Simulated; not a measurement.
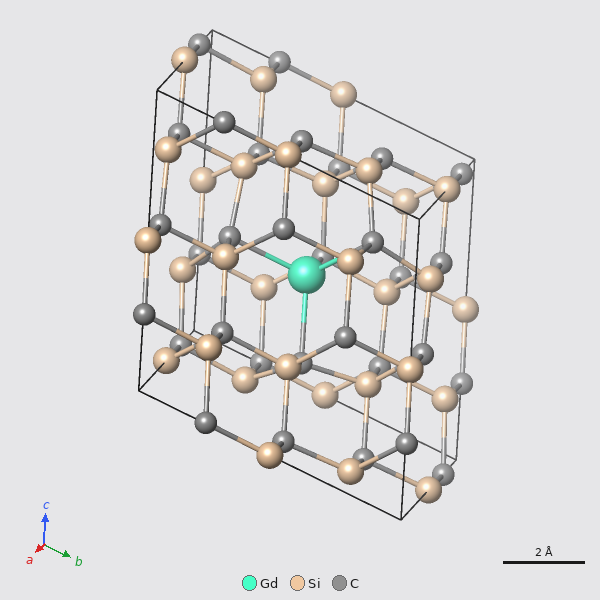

The figure gives a ball-and-stick picture of the atoms, viewed slightly off an axis. Thin lines show the supercell, with boundary atoms drawn in all their periodic places. The host is SiC, in a cell of 32 sites, and the cell is neutral.

Which defect is modelled here, and what are its neighbours?

Answer. Gadolinium on a silicon site (a substitutional impurity). It is bonded to four C in a tetrahedral arrangement at about 2.2 Å.

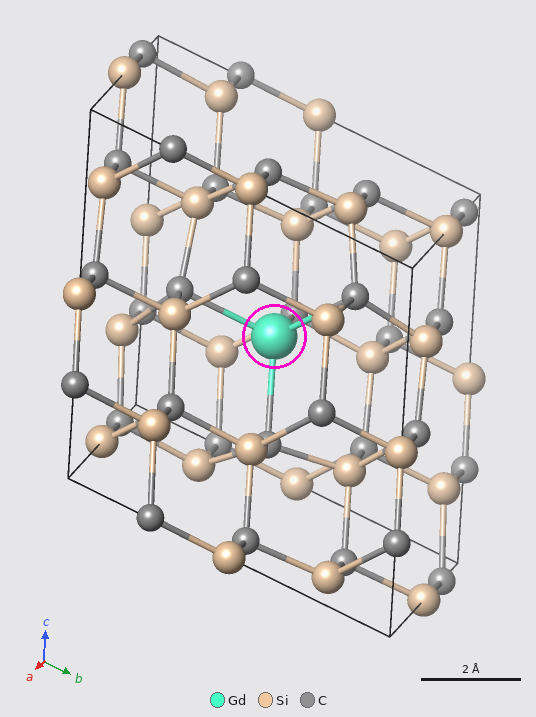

The same cell with a ring at the defect's site.

The atoms were relaxed in the host's cell with DFT PBE, scalar-relativistic, plane waves, PAW.

Cost: the PBE relaxation behind this (32 atoms in its input) took 25 s of wall time on 8 threads of Arm Neoverse V1, with a peak memory of 1.1 GiB. The machine was shared with other jobs. The program was a development build.
